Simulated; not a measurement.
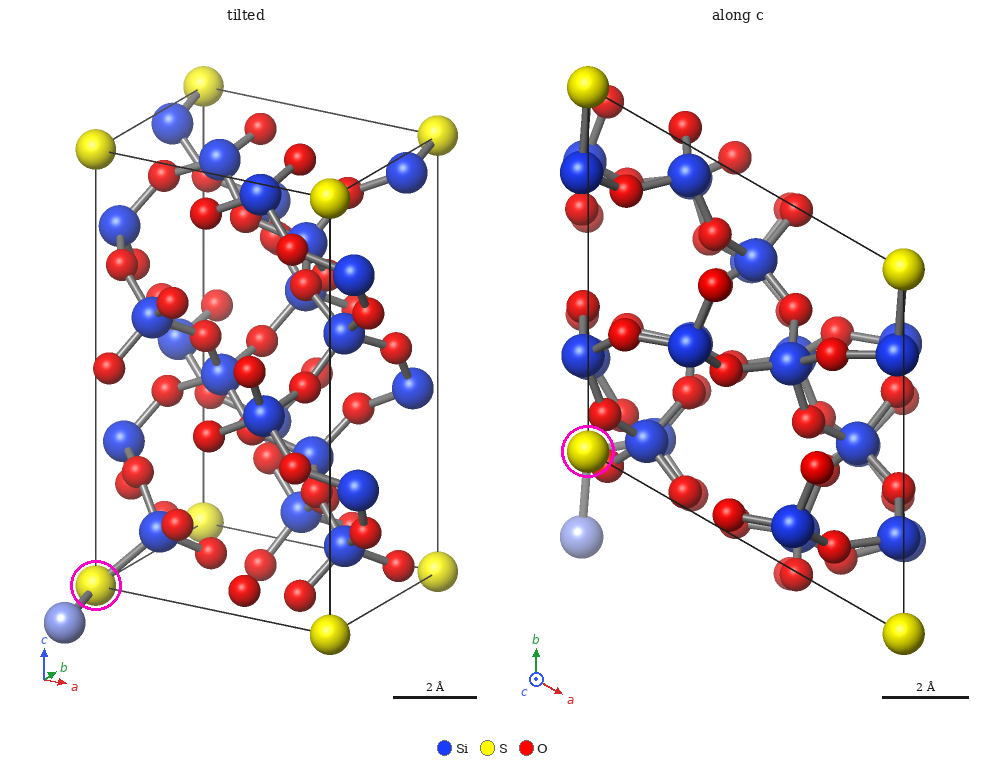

Crystal structure, ball-and-stick style, seen slightly off an axis and along the c axis. The box is the simulation cell; atoms on or close to its faces, edges and corners are drawn wherever they repeat. The neighbours of the ringed atom that lie outside the box are added in fainter colours.

Bonding distances used: O–Si up to 2.05 Å, S–Si up to 2.51 Å (cut-off distances).

The composition is Si18SO35.

**To which atoms is each O bonded?**

Each O has two Si in a bent arrangement at about 1.6 Å.

**Look at the ringed atom: what is it and what does it bond to?**

It is the only sulfur atom in the cell, bonded to two Si in a bent arrangement at about 2.1 Å.

**In how many dimensions do the bonds extend?**

The bonds build a three-dimensional framework.

The model was built from a measured structure from the Crystallography Open Database, repeated into a supercell with a point defect put in. The atoms were relaxed in a fixed cell with the program, DFT, PBE, plane-wave PAW, scalar-relativistic, frozen cores.

Time and hardware: the run behind this (54 atoms in its input) took 2.5 min of wall time on 4 threads of Intel Xeon 6975P-C (Granite Rapids), with a peak memory of 3.4 GiB. The host was shared, so the time is rough. The program was a development build.
